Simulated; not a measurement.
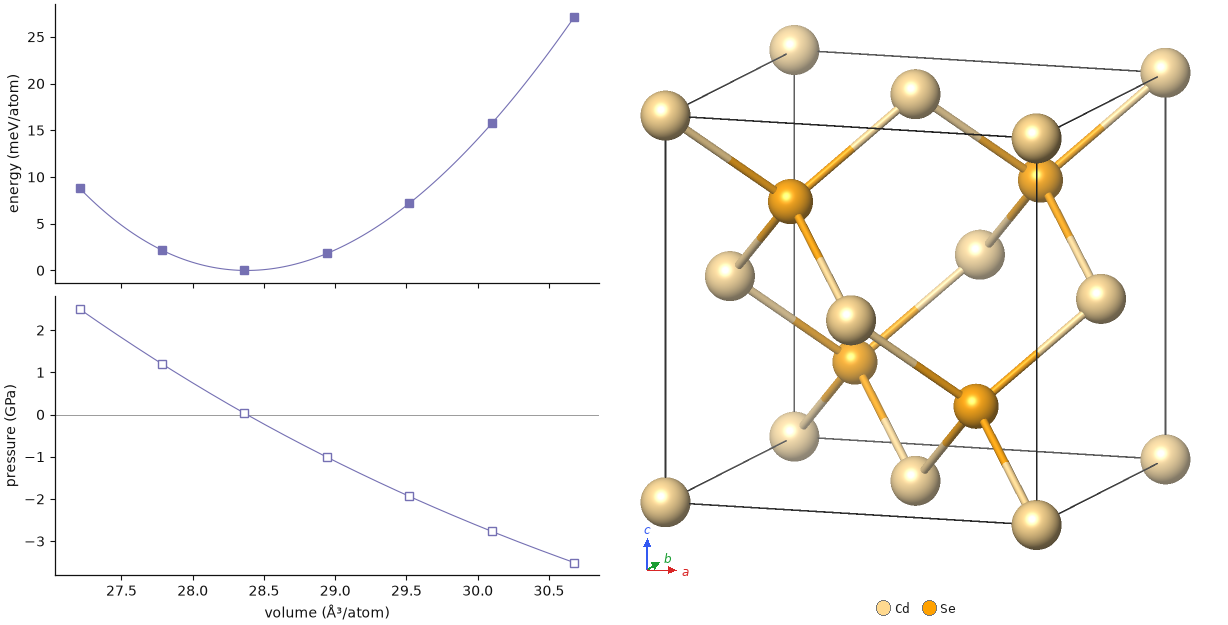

Computed with an electronic-structure code: plane-wave DFT, no spin polarisation; energies at scaled volumes of the given cell, shape and fractions fixed, counted from the fit's minimum, third-order Birch-Murnaghan fit. Level: r2SCAN with D3(BJ).

k mesh 8×8×8; occupations Fermi–Dirac; smearing width 0.05 eV; potentials built-in PAW; wave cutoff 500 eV; density cutoff 2000 eV.

Cell as given: a = 4.342 Å, b = 4.342 Å, c = 4.342 Å, α = 60.00°, β = 60.00°, γ = 60.00°; 2 atoms.

**Figure.** Energy and pressure against volume for CdSe, space group F-43m (No. 216). The conventional cell is drawn beside the plot.

A third-order Birch–Murnaghan fit gives V0 = 28.38 Å³/atom, B0 = 53.9 GPa and B′ = 4.6. The energy is 8.81 meV/atom at volume 27.21 Å³/atom and 27.12 meV/atom at 30.68 Å³/atom; the lowest computed point is at volume 28.36 Å³/atom (0.00 meV/atom). The pressure falls from 2.50 GPa at volume 27.21 Å³/atom to −3.51 GPa at 30.68 Å³/atom, and changes sign near 28.38 Å³/atom.

Time and hardware: the r2SCAN+D3(BJ) equation of state behind this (2 atoms in its input) needed 37 s of wall time on 2 threads of Arm Neoverse V1. The host was shared, and the program was a development build.
